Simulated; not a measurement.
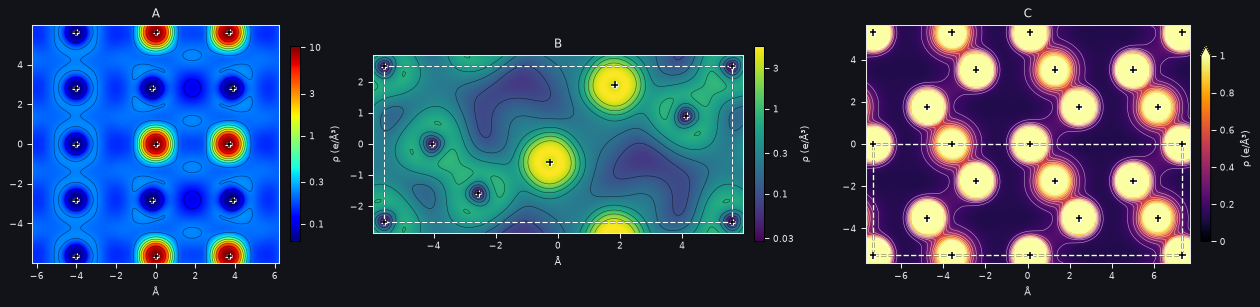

The valence pseudo-density of 3 systems, each on a plane through atoms (crosses mark nuclei in the plane).

The calculation used an electronic-structure code, DFT PBEsol, scalar-relativistic, plane waves, PAW.

System 1: TiAl2, the (101̄) plane of the conventional cell. Space group Cmmm; changed on purpose from its base cell (strain -0.025 along x and y, +0.050 along z, atoms carried along); computed without spin polarisation.

```
CELL_PARAMETERS angstrom
3.80315 0.00000 0.00000
0.00000 11.75124 0.00000
0.00000 0.00000 4.17105
ATOMIC_POSITIONS crystal
Ti 0.00000 0.34378 0.00000
Ti 0.50000 0.84378 0.00000
Ti 0.00000 0.65622 0.00000
Ti 0.50000 0.15622 0.00000
Al 0.00000 0.00000 0.00000
Al 0.50000 0.50000 0.00000
Al 0.00000 0.17290 0.50000
Al 0.50000 0.67290 0.50000
Al 0.00000 0.82710 0.50000
Al 0.50000 0.32710 0.50000
Al 0.00000 0.50000 0.50000
Al 0.50000 0.00000 0.50000
```

System 2: Ti2C, the (110) plane of the conventional cell. Space group R-3m; a structure from a database of computed crystals, not necessarily the ambient phase; changed on purpose from its base cell (strain +0.000 along x and y, +0.025 along z, atoms carried along); not relaxed (largest force 0.4 eV/Å); computed pressure about −4 GPa in this cell; computed without spin polarisation.

```
CELL_PARAMETERS angstrom
3.05281 0.00000 0.00000
-1.52640 2.64381 0.00000
0.00000 0.00000 14.67618
ATOMIC_POSITIONS crystal
Ti 0.00000 0.00000 0.24582
Ti 0.66667 0.33333 0.57915
Ti 0.33333 0.66667 0.91248
Ti 0.66667 0.33333 0.08752
Ti 0.33333 0.66667 0.42085
Ti 0.00000 0.00000 0.75418
C 0.33333 0.66667 0.16667
C 0.00000 0.00000 0.50000
C 0.66667 0.33333 0.83333
```

System 3: P2W, the (100) plane of the conventional cell. Space group Cmc2₁; changed on purpose from its base cell (volume × 1.03, shape and atoms relaxed); computed pressure about −6 GPa in this cell.

```cif
data_structure
_symmetry_space_group_name_H-M 'P 1'
_symmetry_Int_Tables_number 1
_cell_length_a 3.1844
_cell_length_b 11.2172
_cell_length_c 5.0089
_cell_angle_alpha 90.000
_cell_angle_beta 90.000
_cell_angle_gamma 90.000
_cell_volume 178.92
loop_
_atom_site_label
_atom_site_type_symbol
_atom_site_fract_x
_atom_site_fract_y
_atom_site_fract_z
_atom_site_occupancy
P1 P 0.00000 0.43076 0.11771 1
P2 P 0.50000 0.93076 0.11771 1
P3 P 0.00000 0.56924 0.61771 1
P4 P 0.50000 0.06924 0.61771 1
P5 P 0.00000 0.29827 0.79965 1
P6 P 0.50000 0.79827 0.79965 1
P7 P 0.00000 0.70173 0.29965 1
P8 P 0.50000 0.20173 0.29965 1
W1 W 0.00000 0.09329 0.99964 1
W2 W 0.50000 0.59329 0.99964 1
W3 W 0.00000 0.90671 0.49964 1
W4 W 0.50000 0.40671 0.49964 1
```

Which map belongs to which system?

Panel A is system 1, TiAl2: the plane holds Ti and Al. Panel B is system 3, P2W: the plane holds P and W. P–P (2.18 Å): the density is about 0.82 e/Å³ at the midpoint. Panel C is system 2, Ti2C: the plane holds Ti and C. Ti–C (2.11 Å): ρ is about 0.56 e/Å³ halfway.

Run times: of two of the runs behind this (PBEsol single point; inputs of 3 to 6 atoms), the shorter needed 14 s of wall time and the longer 55 s, on 2 threads of Arm Neoverse N1 or Arm Neoverse V2. Launch command: `dft run input.yaml --threads 2 --pin off --max-ram 5120MiB --backend cpu --events-out ev --progress --plain --runs-dir out`. The hosts were shared, so the times are rough. The program was a development build.
